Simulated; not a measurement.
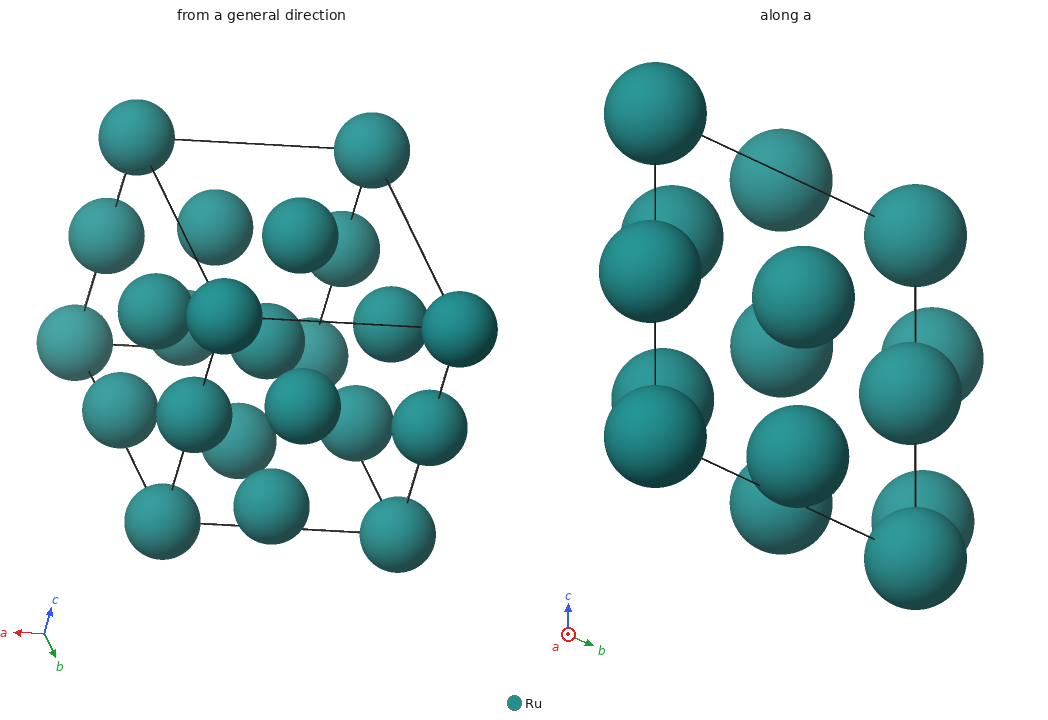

The figure gives a spheres-only picture of the atoms, viewed from a general direction and along the a axis. Lines trace the edges of the unit cell.

Edges and angles: a = 4.890 Å, b = 4.951 Å, c = 5.110 Å, α = 104.47°, β = 104.57°, γ = 117.29°.

How many atoms count towards one cell?

Answer. 8 (ruthenium), counting shared atoms by their share.

Which symmetric structure lies closest to this one?

Answer. It is a distorted form of a primitive hexagonal structure, space group P6_3/mmc (No. 194) within 0.45 Å: hexagonal close-packed (Mg type).

The model was built from a structure as deposited in the Crystallography Open Database. The cell was then strained or its atoms displaced on purpose. It was set up as input for a calculation with the program.

The PBE single point behind this (8 atoms in its input) lasted 12 s of wall time on one thread of Arm Neoverse V1, with a peak memory of 0.24 GiB. The host was shared, so the time is rough. The program was a development build.
